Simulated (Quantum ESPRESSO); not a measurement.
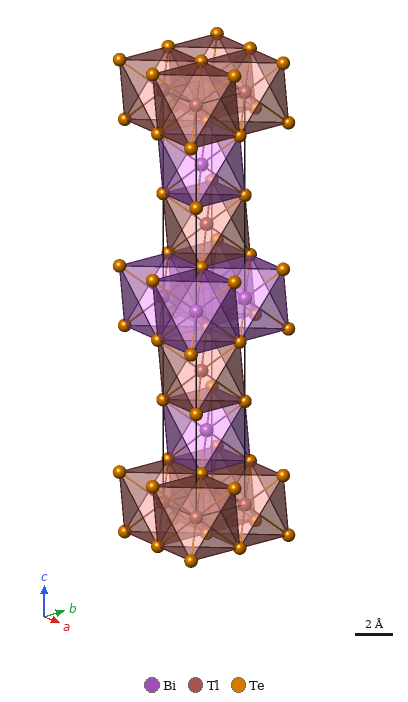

The structure as given in the input (polyhedral view of the cell 3 times as large as that of the calculation, set on its symmetry axes, seen slightly off an axis; polyhedra are completed across the faces of the cell). An atom can appear more than once, as a periodic image.

**Run report: TlBiTe2, band-structure run (part 1 of 2)**

The run: band-structure run of TlBiTe2 (4 atoms in the cell). Method and program: Kohn-Sham DFT of a periodic cell, PBEsol, PseudoDojo 0.4.1 SR PBEsol standard, no spin polarisation (Quantum ESPRESSO 7.5).

The structure derives from an entry of the Crystallography Open Database.

**The program's output**
```
This program is part of the open-source Quantum ESPRESSO suite
     for quantum simulation of materials; please cite
         "P. Giannozzi et al., J. Phys.:Condens. Matter 21 395502 (2009);
         "P. Giannozzi et al., J. Phys.:Condens. Matter 29 465901 (2017);
         "P. Giannozzi et al., J. Chem. Phys. 152 154105 (2020);
          URL
     in publications or presentations arising from this work. More details at

     Message from routine setup:
     using ibrav=0 with symmetry is DISCOURAGED, use correct ibrav instead

     K-points division:     npool     =       2
     Subspace diagonalization in iterative solution of the eigenvalue problem:
     a serial algorithm will be used

     G-vector sticks info
     --------------------
     sticks:   dense  smooth     PW     G-vecs:    dense   smooth      PW
     Sum        3221    3221    945                89213    89213   14121

     Using Slab Decomposition

     bravais-lattice index     =            0
     lattice parameter (alat)  =       8.0000  a.u.
     unit-cell volume          =     922.7954 (a.u.)^3
     number of atoms/cell      =            4
     number of atomic types    =            3
     number of electrons       =        60.00
     number of Kohn-Sham states=           40
     kinetic-energy cutoff     =      80.0000  Ry
     charge density cutoff     =     320.0000  Ry
     scf convergence threshold =      8.0E-10
     mixing beta               =       0.5000
     number of iterations used =            8  plain     mixing
     Exchange-correlation= PBESOL
                           (   1   4  10   8   0   0   0)

     celldm(1)=   8.000000  celldm(2)=   0.000000  celldm(3)=   0.000000
     celldm(4)=   0.000000  celldm(5)=   0.000000  celldm(6)=   0.000000

     crystal axes: (cart. coord. in units of alat)
               a(1) = (   0.534634   0.308671   1.820250 )
               a(2) = (  -0.534634   0.308671   1.820250 )
               a(3) = (   0.000000  -0.617343   1.820250 )

     reciprocal axes: (cart. coord. in units 2 pi/alat)
               b(1) = (  0.935218  0.539949  0.183125 )
               b(2) = ( -0.935218  0.539949  0.183125 )
               b(3) = ( -0.000000 -1.079897  0.183125 )

     PseudoPot. # 1 for Bi read from file:
     Bi.upf
     Pseudo is Norm-conserving + core correction, Zval = 15.0
     Generated using ONCVPSP code by D. R. Hamann
     Using radial grid of 1472 points,  6 beta functions with:
                l(1) =   0
                l(2) =   0
                l(3) =   1
                l(4) =   1
                l(5) =   2
                l(6) =   2

     PseudoPot. # 2 for Tl read from file:
     Tl.upf
     Pseudo is Norm-conserving + core correction, Zval = 13.0
     Generated using ONCVPSP code by D. R. Hamann
     Using radial grid of 2008 points,  6 beta functions with:
                l(1) =   0
                l(2) =   0
                l(3) =   1
                l(4) =   1
                l(5) =   2
                l(6) =   2

     PseudoPot. # 3 for Te read from file:
     Te.upf
     Pseudo is Norm-conserving + core correction, Zval = 16.0
     Generated using ONCVPSP code by D. R. Hamann
     Using radial grid of 1294 points,  6 beta functions with:
                l(1) =   0
                l(2) =   0
                l(3) =   1
                l(4) =   1
                l(5) =   2
                l(6) =   2

     atomic species   valence    mass     pseudopotential
     Bi               15.00   208.98040     Bi( 1.00)
     Tl               13.00   204.38000     Tl( 1.00)
     Te               16.00   127.60000     Te( 1.00)

     12 Sym. Ops., with inversion, found

   Cartesian axes

     site n.     atom                  positions (alat units)
         1        Bi     tau(   1) = (   0.0000000   0.0000000   2.7303746  )
         2        Tl     tau(   2) = (   0.0000000   0.0000000   0.0000000  )
         3        Te     tau(   3) = (   0.0000000   0.0000000   1.3651873  )
         4        Te     tau(   4) = (  -0.0000000   0.0000000   4.0955619  )

     number of k points=    44  Fermi-Dirac smearing, width (Ry)=  0.0037
                       cart. coord. in units 2pi/alat
        k(    1) = (   0.0000000   0.0000000   0.0000000), wk =   0.0058309
        k(    2) = (  -0.0000000  -0.1542710   0.0261607), wk =   0.0349854
        k(    3) = (  -0.0000000  -0.3085421   0.0523214), wk =   0.0349854
        k(    4) = (  -0.0000000  -0.4628131   0.0784822), wk =   0.0349854
        k(    5) = (  -0.1336026  -0.0771355   0.0523214), wk =   0.0349854
        k(    6) = (  -0.1336026  -0.2314066   0.0784822), wk =   0.0699708
        k(    7) = (  -0.1336026  -0.3856776   0.1046429), wk =   0.0699708
        k(    8) = (  -0.1336026   0.5399486  -0.0523214), wk =   0.0699708
        k(    9) = (  -0.1336026   0.3856776  -0.0261607), wk =   0.0699708
        k(   10) = (  -0.1336026   0.2314066  -0.0000000), wk =   0.0349854
        k(   11) = (  -0.2672053  -0.1542710   0.1046429), wk =   0.0349854
        k(   12) = (  -0.2672053  -0.3085421   0.1308036), wk =   0.0699708
        k(   13) = (  -0.2672053   0.6170842  -0.0261607), wk =   0.0699708
        k(   14) = (  -0.2672053   0.4628131  -0.0000000), wk =   0.0349854
        k(   15) = (  -0.4008079  -0.2314066   0.1569643), wk =   0.0349854
        k(   16) = (  -0.4008079   0.6942197  -0.0000000), wk =   0.0349854
        k(   17) = (  -0.0000000  -0.0000000   0.0784822), wk =   0.0116618
        k(   18) = (  -0.0000000  -0.1542710   0.1046429), wk =   0.0349854
        k(   19) = (  -0.0000000  -0.3085421   0.1308036), wk =   0.0349854
        k(   20) = (   0.0000000   0.6170842  -0.0261607), wk =   0.0349854
        k(   21) = (  -0.0000000   0.4628131  -0.0000000), wk =   0.0349854
        k(   22) = (  -0.0000000   0.3085421   0.0261607), wk =   0.0349854
        k(   23) = (  -0.1336026  -0.0771355   0.1308036), wk =   0.0349854
        k(   24) = (  -0.1336026  -0.2314066   0.1569643), wk =   0.0699708
        k(   25) = (  -0.1336026   0.6942197  -0.0000000), wk =   0.0699708
        k(   26) = (  -0.1336026   0.5399486   0.0261607), wk =   0.0699708
        k(   27) = (  -0.1336026   0.3856776   0.0523214), wk =   0.0699708
        k(   28) = (  -0.2672053  -0.1542710   0.1831251), wk =   0.0349854
        k(   29) = (  -0.2672053   0.7713552   0.0261607), wk =   0.0699708
        k(   30) = (  -0.2672053   0.6170842   0.0523214), wk =   0.0699708
        k(   31) = (  -0.2672053   0.4628131   0.0784822), wk =   0.0699708
        k(   32) = (   0.5344106   0.3085421  -0.1308036), wk =   0.0349854
        k(   33) = (   0.5344106   0.1542710  -0.1046429), wk =   0.0699708
        k(   34) = (   0.4008079   0.2314066  -0.0784822), wk =   0.0349854
        k(   35) = (  -0.0000000  -0.0000000   0.1569643), wk =   0.0116618
        k(   36) = (  -0.0000000  -0.1542710   0.1831251), wk =   0.0349854
        k(   37) = (  -0.0000000   0.7713552   0.0261607), wk =   0.0349854
        k(   38) = (  -0.0000000   0.6170842   0.0523214), wk =   0.0349854
        k(   39) = (  -0.1336026  -0.0771355   0.2092858), wk =   0.0349854
        k(   40) = (  -0.1336026   0.8484907   0.0523214), wk =   0.0699708
        k(   41) = (  -0.1336026   0.6942197   0.0784822), wk =   0.0699708
        k(   42) = (   0.6680132   0.3856776  -0.1046429), wk =   0.0349854
        k(   43) = (  -0.0000000  -0.0000000   0.2354465), wk =   0.0116618
        k(   44) = (  -0.0000000   0.9256262   0.0784822), wk =   0.0349854

     Dense  grid:    89213 G-vectors     FFT dimensions: (  90,  90,  90)

     Initial potential from superposition of free atoms

     starting charge      59.9943, renormalised to      60.0000
     Starting wfcs are   36 randomized atomic wfcs +    4 random wfcs

     Self-consistent Calculation

     iteration #  1     ecut=    80.00 Ry     beta= 0.50
     Davidson diagonalization with overlap
     ethr =  1.00E-02,  avg # of iterations =  4.8

     Threshold (ethr) on eigenvalues was too large:
     Diagonalizing with lowered threshold

     Davidson diagonalization with overlap
     ethr =  1.56E-04,  avg # of iterations =  5.4

     total energy              =    -703.99113457 Ry
     estimated scf accuracy    <       0.09132331 Ry

     iteration #  2     ecut=    80.00 Ry     beta= 0.50
     Davidson diagonalization with overlap
     ethr =  1.52E-04,  avg # of iterations =  3.5

     total energy              =    -704.00139298 Ry
     estimated scf accuracy    <       0.12257357 Ry

     iteration #  3     ecut=    80.00 Ry     beta= 0.50
     Davidson diagonalization with overlap
     ethr =  1.52E-04,  avg # of iterations =  2.0

     total energy              =    -704.02435744 Ry
     estimated scf accuracy    <       0.00559838 Ry

     iteration #  4     ecut=    80.00 Ry     beta= 0.50
     Davidson diagonalization with overlap
     ethr =  9.33E-06,  avg # of iterations =  3.2

     total energy              =    -704.02511092 Ry
     estimated scf accuracy    <       0.00036043 Ry

     iteration #  5     ecut=    80.00 Ry     beta= 0.50
     Davidson diagonalization with overlap
     ethr =  6.01E-07,  avg # of iterations =  3.2

     total energy              =    -704.02513780 Ry
     estimated scf accuracy    <       0.00001808 Ry

     iteration #  6     ecut=    80.00 Ry     beta= 0.50
     Davidson diagonalization with overlap
     ethr =  3.01E-08,  avg # of iterations =  2.0

     total energy              =    -704.02514141 Ry
     estimated scf accuracy    <       0.00000144 Ry

     iteration #  7     ecut=    80.00 Ry     beta= 0.50
     Davidson diagonalization with overlap
     ethr =  2.39E-09,  avg # of iterations =  2.0

     total energy              =    -704.02514162 Ry
     estimated scf accuracy    <       0.00000003 Ry

     iteration #  8     ecut=    80.00 Ry     beta= 0.50
     Davidson diagonalization with overlap
     ethr =  5.82E-11,  avg # of iterations =  3.5

     total energy              =    -704.02514163 Ry
     estimated scf accuracy    <          4.0E-09 Ry

     iteration #  9     ecut=    80.00 Ry     beta= 0.50
     Davidson diagonalization with overlap
     ethr =  6.60E-12,  avg # of iterations =  2.0

     End of self-consistent calculation

          k = 0.0000 0.0000 0.0000 ( 11093 PWs)   bands (ev):

   -27.6982 -27.6980 -27.6979 -27.6979 -27.6975 -27.6975 -27.6901 -27.6901
   -27.6900 -27.6900 -14.3446 -14.3446 -14.3359 -14.3330 -14.3330  -3.9119
    -2.1813  -2.1813  -2.1319  -2.1159  -2.1071  -2.1071  -0.7962   3.6991
     6.8529   7.1464   7.1464   7.8265   7.8265   8.9444   9.2190   9.5803
     9.5803  12.9092  13.2382  13.2382  14.0797  14.5217  14.5217  16.0186

          k =-0.0000-0.1543 0.0262 ( 11111 PWs)   bands (ev):

   -27.6982 -27.6979 -27.6979 -27.6979 -27.6976 -27.6976 -27.6901 -27.6900
   -27.6900 -27.6899 -14.3450 -14.3429 -14.3350 -14.3342 -14.3332  -3.7582
    -2.3845  -2.1751  -2.1263  -2.1165  -2.1042  -1.8367  -0.7923   3.3890
     6.3044   6.8235   6.8957   7.5574   7.7364   8.0008  10.0312  10.0565
    10.6121  12.4703  12.7650  13.0566  13.8200  14.6840  15.1686  15.9711

          k =-0.0000-0.3085 0.0523 ( 11154 PWs)   bands (ev):

   -27.6980 -27.6979 -27.6979 -27.6979 -27.6978 -27.6976 -27.6901 -27.6900
   -27.6897 -27.6896 -14.3462 -14.3389 -14.3367 -14.3337 -14.3326  -3.3345
    -2.5046  -2.1669  -2.1321  -2.1004  -2.0916  -1.5792  -0.8943   3.0042
     4.8770   6.4409   6.5881   7.1561   7.1609   8.0055   9.9616  10.6516
    10.9726  12.4285  12.9688  13.4246  13.9586  14.9041  15.8921  16.4613

          k =-0.0000-0.4628 0.0785 ( 11164 PWs)   bands (ev):

   -27.6980 -27.6980 -27.6978 -27.6978 -27.6977 -27.6977 -27.6900 -27.6900
   -27.6894 -27.6894 -14.3476 -14.3385 -14.3358 -14.3342 -14.3306  -2.8244
    -2.5447  -2.1654  -2.1390  -2.0895  -2.0761  -1.4252  -1.2165   2.7246
     4.7651   6.0716   6.1531   6.6732   6.8038   6.9075  10.9163  10.9866
    11.6856  12.2502  12.9863  13.4201  13.9140  14.1133  17.0548  17.7403

          k =-0.1336-0.0771 0.0523 ( 11109 PWs)   bands (ev):

   -27.6982 -27.6979 -27.6979 -27.6979 -27.6976 -27.6975 -27.6901 -27.6900
   -27.6900 -27.6899 -14.3450 -14.3429 -14.3350 -14.3342 -14.3332  -3.7506
    -2.4046  -2.1751  -2.1255  -2.1168  -2.1042  -1.8527  -0.7500   3.3391
     6.4374   6.9090   7.1409   7.4578   7.5104   7.6378  10.2021  10.2833
    10.8692  12.2696  12.5741  12.7365  14.2867  14.4191  14.9343  15.3525

          k =-0.1336-0.2314 0.0785 ( 11141 PWs)   bands (ev):

   -27.6981 -27.6979 -27.6979 -27.6978 -27.6978 -27.6976 -27.6900 -27.6900
   -27.6898 -27.6897 -14.3451 -14.3408 -14.3358 -14.3338 -14.3333  -3.4558
    -2.4888  -2.1812  -2.1217  -2.1128  -2.0933  -1.6841  -0.7773   3.0482
     5.4889   5.9215   6.4870   7.2800   7.9243   8.4797   9.7953   9.9451
    10.8527  12.8103  12.8835  13.3126  14.0119  14.6212  15.5028  16.2721

          k =-0.1336-0.3857 0.1046 ( 11150 PWs)   bands (ev):

   -27.6980 -27.6980 -27.6979 -27.6977 -27.6977 -27.6977 -27.6900 -27.6900
   -27.6895 -27.6895 -14.3456 -14.3381 -14.3376 -14.3346 -14.3312  -2.9859
    -2.4741  -2.2015  -2.1257  -2.1002  -2.0776  -1.5394  -1.0339   2.8486
     4.8837   5.5166   5.7802   6.7517   7.3657   8.3088   9.8388  10.5344
    11.1451  12.8877  13.1698  13.7529  14.2253  15.2755  15.3388  16.9865

          k =-0.1336 0.5399-0.0523 ( 11158 PWs)   bands (ev):

   -27.6980 -27.6980 -27.6978 -27.6978 -27.6977 -27.6977 -27.6899 -27.6899
   -27.6894 -27.6894 -14.3460 -14.3383 -14.3367 -14.3348 -14.3304  -2.6766
    -2.4782  -2.1988  -2.1299  -2.0896  -2.0756  -1.4401  -1.2931   2.7078
     5.0175   5.3175   5.5554   5.9487   7.4990   8.1442   9.8430  10.4804
    11.7946  12.8511  13.2798  13.5809  14.4705  14.8409  16.5042  16.8283

          k =-0.1336 0.3857-0.0262 ( 11143 PWs)   bands (ev):

   -27.6980 -27.6980 -27.6978 -27.6978 -27.6978 -27.6976 -27.6900 -27.6900
   -27.6895 -27.6895 -14.3456 -14.3381 -14.3376 -14.3346 -14.3312  -2.9549
    -2.5698  -2.1969  -2.1274  -2.0995  -2.0768  -1.3584  -1.1356   2.8591
     4.6067   5.2900   5.8633   7.3569   7.7257   8.3094   9.8543  10.1181
    10.3996  12.9394  13.4486  14.0899  14.3956  14.9159  15.6171  16.4542

          k =-0.1336 0.2314-0.0000 ( 11136 PWs)   bands (ev):

   -27.6981 -27.6979 -27.6979 -27.6978 -27.6978 -27.6976 -27.6901 -27.6900
   -27.6898 -27.6897 -14.3451 -14.3408 -14.3358 -14.3338 -14.3333  -3.4676
    -2.5026  -2.1805  -2.1216  -2.1128  -2.0932  -1.5638  -0.8843   3.0492
     5.5130   5.8078   6.4163   7.6120   7.9237   8.4887   9.7316  10.2177
    10.3010  12.8497  13.1440  13.1969  14.4558  14.5045  15.4711  15.6681

          k =-0.2672-0.1543 0.1046 ( 11157 PWs)   bands (ev):

   -27.6981 -27.6980 -27.6979 -27.6978 -27.6977 -27.6976 -27.6900 -27.6900
   -27.6897 -27.6896 -14.3462 -14.3389 -14.3367 -14.3337 -14.3326  -3.3010
    -2.5632  -2.1668  -2.1311  -2.1001  -2.0916  -1.6296  -0.7880   2.8710
     5.0860   6.2438   6.4222   7.3034   7.5357   7.9904  10.2884  10.2926
    10.4107  12.3871  13.0362  13.5443  13.6820  14.8456  15.6262  16.0312

          k =-0.2672-0.3085 0.1308 ( 11153 PWs)   bands (ev):

   -27.6981 -27.6980 -27.6980 -27.6977 -27.6976 -27.6976 -27.6900 -27.6899
   -27.6896 -27.6895 -14.3456 -14.3381 -14.3376 -14.3346 -14.3312  -2.9546
    -2.5266  -2.1907  -2.1249  -2.0983  -2.0771  -1.5806  -0.9684   2.8098
     4.6660   5.3031   6.3688   7.1038   7.4101   8.0023   9.7775  10.2152
    10.9760  12.6599  12.7221  14.1748  14.5407  14.8900  16.2404  17.1756

          k =-0.2672 0.6171-0.0262 ( 11158 PWs)   bands (ev):

   -27.6981 -27.6980 -27.6979 -27.6977 -27.6977 -27.6976 -27.6898 -27.6898
   -27.6896 -27.6895 -14.3430 -14.3392 -14.3373 -14.3359 -14.3306  -2.6415
    -2.4533  -2.1716  -2.1030  -2.0950  -2.0565  -1.4919  -1.3190   2.6897
     4.6502   5.3746   5.6204   6.1639   7.2537   8.0017   9.7789  10.7969
    11.6991  12.9941  13.2265  14.2111  14.3734  14.9547  16.2930  16.8503

          k =-0.2672 0.4628-0.0000 ( 11156 PWs)   bands (ev):

   -27.6981 -27.6981 -27.6978 -27.6978 -27.6977 -27.6976 -27.6898 -27.6898
   -27.6896 -27.6895 -14.3430 -14.3392 -14.3373 -14.3359 -14.3306  -2.5624
    -2.5236  -2.2141  -2.1134  -2.0981  -2.0672  -1.4102  -1.3291   2.7790
     4.7827   4.8455   5.0961   7.1068   7.4215   8.3047   9.8678  10.4386
    10.4718  13.6776  13.7054  13.8823  15.0757  15.2978  16.2510  16.3065

          k =-0.4008-0.2314 0.1570 ( 11165 PWs)   bands (ev):

   -27.6982 -27.6980 -27.6979 -27.6977 -27.6976 -27.6975 -27.6900 -27.6900
   -27.6894 -27.6894 -14.3476 -14.3385 -14.3358 -14.3342 -14.3306  -2.8564
    -2.4099  -2.1650  -2.1354  -2.0860  -2.0761  -1.7759  -0.9642   2.8804
     4.1764   5.6644   5.8249   7.5601   7.6979   8.5163   9.3295   9.6965
     9.7609  12.0176  13.9215  14.0507  14.9881  16.2407  17.1508  17.6693

          k =-0.4008 0.6942-0.0000 ( 11138 PWs)   bands (ev):

   -27.6982 -27.6980 -27.6980 -27.6977 -27.6976 -27.6975 -27.6900 -27.6899
   -27.6895 -27.6894 -14.3460 -14.3383 -14.3367 -14.3348 -14.3304  -2.7487
    -2.3312  -2.1798  -2.1004  -2.0841  -2.0364  -1.8126  -1.0888   2.7896
     4.1631   5.6642   5.9987   6.8091   7.0928   8.0466   9.3625  10.5383
    10.9563  12.3126  13.4563  13.7748  14.9610  16.2702  16.8780  17.6173

          k =-0.0000-0.0000 0.0785 ( 11123 PWs)   bands (ev):

   -27.6982 -27.6980 -27.6979 -27.6979 -27.6975 -27.6975 -27.6901 -27.6901
   -27.6900 -27.6900 -14.3446 -14.3446 -14.3359 -14.3330 -14.3330  -3.8909
    -2.2256  -2.1813  -2.1813  -2.1302  -2.1071  -2.1071  -0.6636   3.5958
     6.9594   7.1566   7.1566   7.7901   7.7901   8.6716   9.5320   9.6532
     9.6532  12.6261  13.0586  13.0586  14.1104  14.6156  14.6156  16.0023

          k =-0.0000-0.1543 0.1046 ( 11117 PWs)   bands (ev):

   -27.6981 -27.6980 -27.6979 -27.6979 -27.6976 -27.6976 -27.6901 -27.6900
   -27.6900 -27.6899 -14.3450 -14.3429 -14.3350 -14.3342 -14.3332  -3.7301
    -2.3830  -2.1750  -2.1297  -2.1175  -2.1043  -1.9980  -0.6067   3.3523
     6.1705   6.6153   6.8126   7.7236   7.9577   8.5111   9.7868   9.8468
    10.1753  12.5915  13.1033  13.2580  13.4356  15.0475  15.5018  15.7675

          k =-0.0000-0.3085 0.1308 ( 11139 PWs)   bands (ev):
```

Run time: the PBEsol band structure behind this (4 atoms in its input) took 12 min of wall time on 2 MPI ranks of Intel Xeon 6975P-C (Granite Rapids). The host was shared with other jobs.
